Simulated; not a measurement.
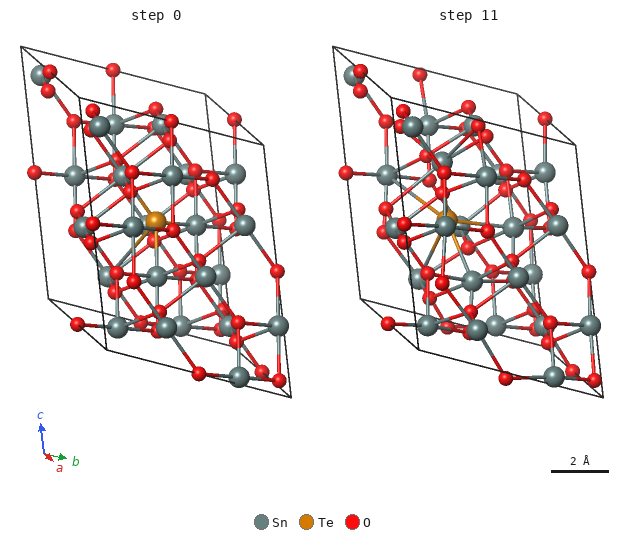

The structure of a defect cell of composition Sn$_{16}$TeO$_{31}$ before (left) and after (right) a relaxation, at one scale.

The picture is a ball-and-stick view of the cell of the calculation (origin shifted), seen slightly off an axis.

Case: Te on a O site (g), charge +0, atoms relaxed at the host's cell.

Level of theory: DFT PBE, scalar-relativistic, plane waves, PAW. Set-up: plane-wave cutoff 420 eV; k-point mesh 2 × 2 × 2; occupations gaussian; smearing width 0.01 eV; mesh shifted by (0.5, 0.5, 0.5); no spin polarisation; atoms relaxed in a fixed cell; force threshold 0.025 eV/Å; at most 45 steps.

Summarise the run.

The run was cut off at its time limit before it had confirmed the relaxation, so the last structure need not be the relaxed one. The energy falls by 10.852 eV per cell of the calculation in 11 geometry steps. The largest force component goes from 15 to 0.3 eV/Å. The Te atom moves most: 0.85 Å along [−3 −2 −1]. By element the largest moves are Te 0.85 Å, Sn 0.76 Å, O 0.34 Å. The cell stays as it was. Some distances before and after: O–Sn 3.660 → 2.575 Å, Sn–Te 4.318 → 3.552 Å, O–Te 2.641 → 3.213 Å, Sn–Te 2.089 → 2.648 Å. Among the angles between lasting bonds that change: Te–Sn–O 180.0° → 127.6°, O–Sn–O 101.6° → 127.1°, Te–Sn–O 180.0° → 156.8°.
